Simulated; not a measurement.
**GaSi7O16 (cell charge −1, with a compensating background) (cell with a defect): density, localisation and related maps**

The calculation's input:

```
crystal:
  lattice:
    - [-5.0262973975, 5.0262973975, 0.0]
    - [5.0262973975, 5.0262973975, 0.0]
    - [0.0, 0.0, -7.3717410235]
  atoms:
    - { symbol: Ga, position: [0.5, 0.0, 0.5] }
    - { symbol: Si, position: [1.0, 0.0, 0.0190553266] }
    - { symbol: Si, position: [1.0, 0.5, 0.5] }
    - { symbol: Si, position: [0.5, 0.5, -0.0190553266] }
    - { symbol: Si, position: [0.7380902418, 0.2605543758, 0.2435868251] }
    - { symbol: Si, position: [0.2394456242, 0.2380902418, 0.7564131749] }
    - { symbol: Si, position: [0.2619097582, 0.7394456242, 0.2435868251] }
    - { symbol: Si, position: [0.7605543758, 0.7619097582, 0.7564131749] }
    - { symbol: O, position: [0.5532835787, 0.2049839607, 0.3586387795] }
    - { symbol: O, position: [0.0750441873, 0.1772336121, 0.8992979588] }
    - { symbol: O, position: [0.0951369705, 0.6595333277, 0.3735934883] }
    - { symbol: O, position: [0.5767784679, 0.6748227947, 0.8591544932] }
    - { symbol: O, position: [0.6772336121, 0.4249558127, 0.1007020412] }
    - { symbol: O, position: [0.1595333277, 0.4048630295, 0.6264065117] }
    - { symbol: O, position: [0.1748227947, 0.9232215321, 0.1408455068] }
    - { symbol: O, position: [0.7049839607, 0.9467164213, 0.6413612205] }
    - { symbol: O, position: [0.8251772053, 0.0767784679, 0.1408455068] }
    - { symbol: O, position: [0.2950160393, 0.0532835787, 0.6413612205] }
    - { symbol: O, position: [0.3227663879, 0.5750441873, 0.1007020412] }
    - { symbol: O, position: [0.8404666723, 0.5951369705, 0.6264065117] }
    - { symbol: O, position: [0.9048630295, 0.3404666723, 0.3735934883] }
    - { symbol: O, position: [0.4232215321, 0.3251772053, 0.8591544932] }
    - { symbol: O, position: [0.4467164213, 0.7950160393, 0.3586387795] }
    - { symbol: O, position: [0.9249558127, 0.8227663879, 0.8992979588] }
  host:
    lattice:
      - [-2.5131486988, 2.5131486988, 3.6858705117]
      - [2.5131486988, -2.5131486988, 3.6858705117]
      - [2.5131486988, 2.5131486988, -3.6858705117]
    atoms:
      - { symbol: Si, position: [0.0, 0.0, 0.0] }
      - { symbol: Si, position: [0.75, 0.25, 0.5] }
      - { symbol: O, position: [0.375, 0.217478609, 0.342478609] }
      - { symbol: O, position: [0.967478609, 0.625, 0.842478609] }
      - { symbol: O, position: [0.782521391, 0.125, 0.157521391] }
      - { symbol: O, position: [0.875, 0.032521391, 0.657521391] }
total_charge: -1
basis:
  ecutwfc: 420
  xc_grid: 2
kpoints:
  mp_grid: { grid: [2, 2, 2], shift: [0.5, 0.5, 0.5] }
hamiltonian:
  xc: pbe
scf:
  occupations: { method: gaussian, width: 0.02 }
output:
  forces: true
  stress: false
  eigenvalues: true
  charged_corrections:
    defect_position: [0.5, 0.0, 0.5]
    epsilon: [[3.8795, 0.0, 0.0], [0.0, 3.8795, 0.0], [0.0, 0.0, 4.0911]]
  write_density: true
  write_potential: true
  elf: true
  volumetric_format: npy
relax:
  adjacent_minimum: "off"
  f_tol: 0.03
  max_steps: 40
```

Run with:

```sh
dft run input.yaml --threads 8 --pin off --max-ram 16384MiB --backend cpu --events-out ev --progress --plain --runs-dir out
```

The fields are those of the run's last geometry, not of the input's.

Computed with an electronic-structure code, DFT PBE, scalar-relativistic, plane waves, PAW.

In a PAW calculation such maps are meaningful between the atoms, not at the nuclei.

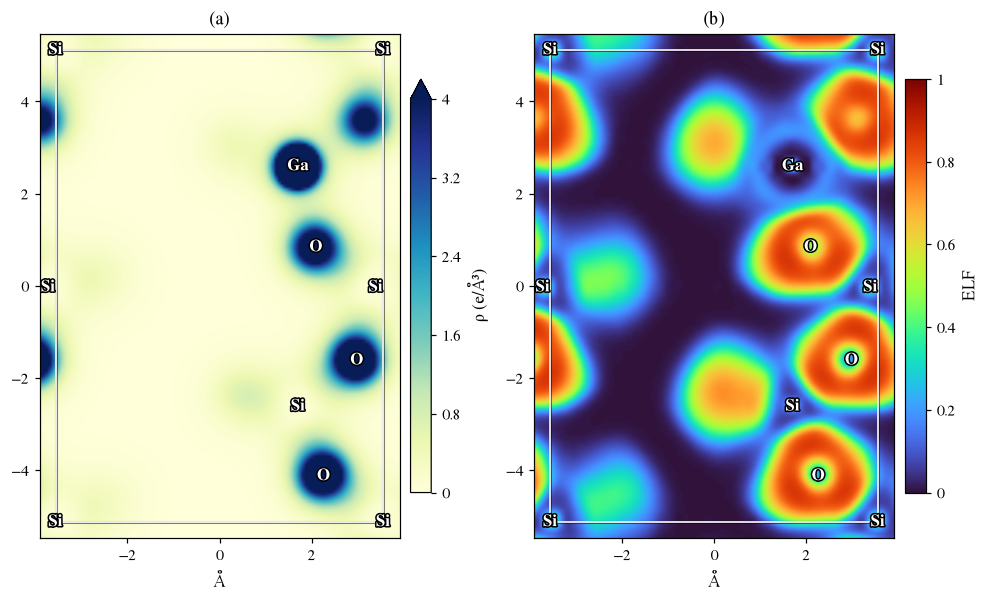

Figure 1. (a) valence charge density (pseudo); (b) electron localisation function on the (101) plane of the calculation cell.

What do the fields say about this system?

Atoms in the plane: Ga, Si and O. Atoms just off the plane (O, 0.4 Å away) can leave unmarked features too. Si–O (1.60 Å): the density is about 1.3 e/Å³ at the midpoint; the ELF peaks at about 0.85 between the atoms, as expected for a polar covalent bond. Ga–O (1.83 Å): ρ is about 0.84 e/Å³ halfway; the ELF peaks at about 0.80 in the valence shell of O, 0.6 Å from its nucleus, and is about 0.40 at the midpoint. Si–O (1.63 Å): the density is about 1.2 e/Å³ at the midpoint; the ELF peaks at about 0.85 between the atoms; a shared but strongly polarised pair. The density dies away to nearly zero in the voids. The ELF also peaks beside O, away from the bonds: lone-pair regions.

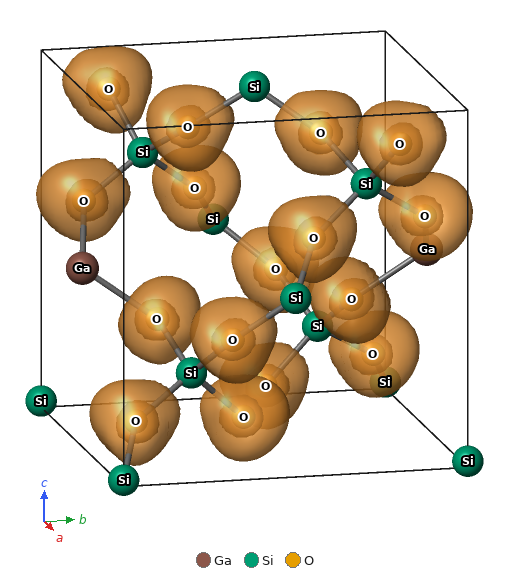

Figure 2. Isosurface of the electron localisation function at 0.75 (orange), seen slightly off an axis. Core shells and regions of very low density are left out. Sticks mark near contacts.

Describe the localisation domains.

At this value the surface marks out 16 regions on O in which the atom's valence shell and bonds are merged, counted in one cell of 24 atoms. Any copies at cell faces, edges or corners count once.

Metal or insulator at this level of theory?

It is gapped, with a Kohn–Sham gap of 6.1 eV at the computed k-points (the band edges may lie off the mesh, which would make the gap smaller).

The PBE relaxation behind this (24 atoms in its input) took 6.3 s (wall time) on 8 threads of Arm Neoverse V2, with a peak memory of 0.56 GiB. The machine was shared, so the time is rough. The program was a development build.
